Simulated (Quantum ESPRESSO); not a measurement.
**Ge: 7 runs along one coordinate**

System: Ge (Fd-3m, 2 atoms in the cell).
Method: Kohn-Sham DFT of a periodic cell, r2SCAN, SG15 PBE 1.2, no spin polarisation (Quantum ESPRESSO 7.5).

The 7 runs differ only in the geometry, by an even scaling of the cell at fixed fractional positions. The structure derives from an entry of the Crystallography Open Database.

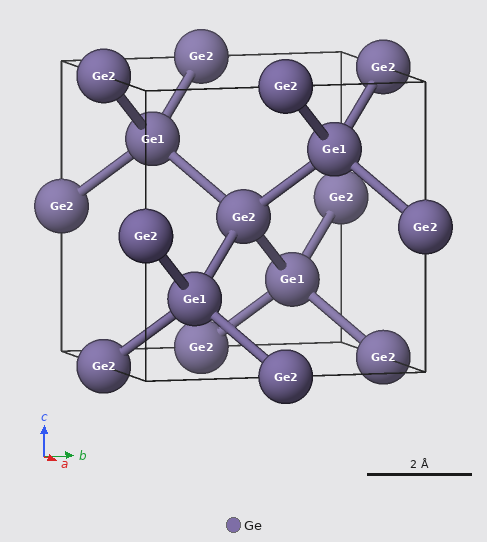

Figure 1. The structure of run 4 (ball-and-stick view of the cell 4 times as large as that of the calculation, set on its symmetry axes, seen slightly off an axis; atoms are numbered from 1 in the order of the input). An atom can appear more than once, as a periodic image.

## Input of run 4
```
&CONTROL
  calculation = 'scf'
  prefix = 'pwscf'
  outdir = './tmp'
  pseudo_dir = './pseudo'
  tprnfor = .true.
  tstress = .true.
  disk_io = 'nowf'
/
&SYSTEM
  ibrav = 0
  nat = 2
  ntyp = 1
  ecutwfc = 70
  nbnd = 21
  input_dft = 'r2scan'
  occupations = 'smearing'
  smearing = 'fd'
  degauss = 0.00367493
  nosym = .true.
  nr1 = 48
  nr2 = 48
  nr3 = 48
/
&ELECTRONS
  conv_thr = 1d-08
  electron_maxstep = 120
  mixing_beta = 0.5
/
ATOMIC_SPECIES
Ge    72.6300 Ge_ONCV_PBE-1.2.upf
CELL_PARAMETERS angstrom
   0.0000000000    2.8289100000    2.8289100000
   2.8289100000    0.0000000000    2.8289100000
   2.8289100000    2.8289100000    0.0000000000
ATOMIC_POSITIONS crystal
Ge     0.7500000000    0.7500000000    0.7500000000
Ge     0.5000000000    0.5000000000    0.5000000000
K_POINTS automatic
6 6 6 0 0 0
```

Command:
```bash
OMP_NUM_THREADS=1 mpirun -n 2 pw.x -nk 2 -in pw.in > pw.out
```

Lattice vectors (Å) and fractional positions of run 4:
```
   0.000000    2.828910    2.828910
   2.828910    0.000000    2.828910
   2.828910    2.828910    0.000000
Ge  0.750000  0.750000  0.750000
Ge  0.500000  0.500000  0.500000
```

Run 5 differs from it as follows:
```diff
-   0.0000000000    2.8289100000    2.8289100000
-   2.8289100000    0.0000000000    2.8289100000
-   2.8289100000    2.8289100000    0.0000000000
+   0.0000000000    2.8476450493    2.8476450493
+   2.8476450493    0.0000000000    2.8476450493
+   2.8476450493    2.8476450493    0.0000000000
```

## Results, with one run withheld

| run | volume per atom (Å³) | free energy per atom, from the lowest run given (meV) | pressure (GPa) | gap on the mesh (eV) |
| --- | --- | --- | --- | --- |
| 1 | 21.281 | 9.31 | 3.37 | 0.41 |
| 2 | 21.733 | 2.33 | 1.57 | 0.21 |
| 3 | 22.186 | 0.00 | 0.08 | 0.00 |
| 4 | 22.639 | 1.69 | −1.33 | 0.00 |
| 5 | 23.092 | ? | ? | ? |
| 6 | 23.545 | 16.37 | −3.81 | 0.00 |
| 7 | 23.997 | 28.56 | −4.84 | 0.00 |

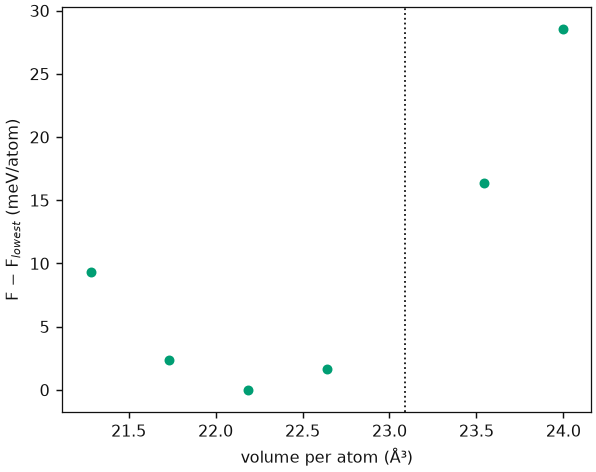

Figure 2. Free energy per atom of the runs given; the dotted line marks run 5.

What should run 5 give?

A cubic polynomial in V^(−2/3) (the Birch–Murnaghan form), fitted to the 6 runs given, misses them by at most 0.05 meV per atom. With x = V^(−2/3) − 0.12536 Å⁻², it reads F = 0.9365 − 1669.5 x + 7.0548e+05 x² − 1.5027e+06 x³ (meV per atom). At run 5 it gives 7.30 meV per atom, and the run itself gives 7.27. The slope of the fit gives a pressure −dF/dV of −2.61 GPa there, and the run prints −2.64 GPa. The fit has its minimum at 22.214 Å³ per atom, where V d²F/dV² gives 71.9 GPa: the bulk modulus at this level, since symmetry fixes the shape and the positions. The gap on the mesh lies between 0.00 eV (run 3) and 0.41 eV (run 1); run 5 has 0.00 eV. These are gaps of this functional on this mesh, which can miss the band edges; they aren't the measured gap.

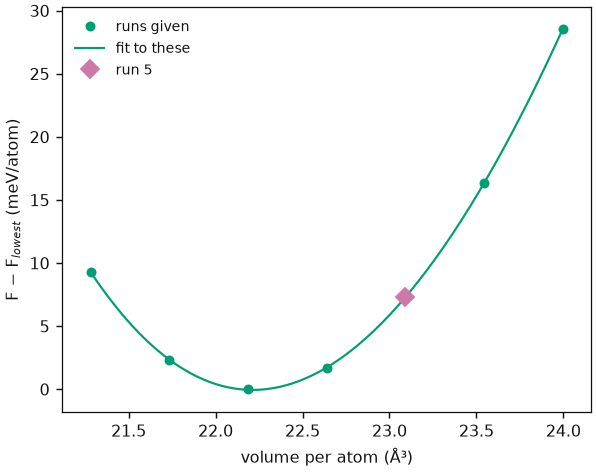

Figure 3. The fit and the withheld run.

## Some lines of the output (run 5)
```
[...]
     total energy              =    -281.07935263 Ry
     total energy              =    -281.33729767 Ry
     total energy              =    -281.35467187 Ry
     total energy              =    -281.35611181 Ry
     total energy              =    -281.35659008 Ry
     total energy              =    -281.35664877 Ry
     total energy              =    -281.35665046 Ry
     total energy              =    -281.35665073 Ry
     total energy              =    -281.35665079 Ry
     the Fermi energy is    10.4417 ev
!    total energy              =    -281.35665079 Ry
     The total energy is F=E-TS. E is the sum of the following terms:
     Computing stress (Cartesian axis) and pressure
          total   stress  (Ry/bohr**3)                   (kbar)     P=      -26.41
```

Notes: Further notes kept with the run: potentials made for another functional. Notes on the run: SCF correction compared to forces is large. Points of doubt noted for this run: coarse mesh; potentials made for another functional.

Run times: 7 timed runs behind this (r2SCAN single point; inputs of 2 atoms) needed 4.1 to 4.4 min of wall time each (median 4.2 min), on 2 MPI ranks of Arm Neoverse V2. The hosts were shared with other jobs, which can slow a run.
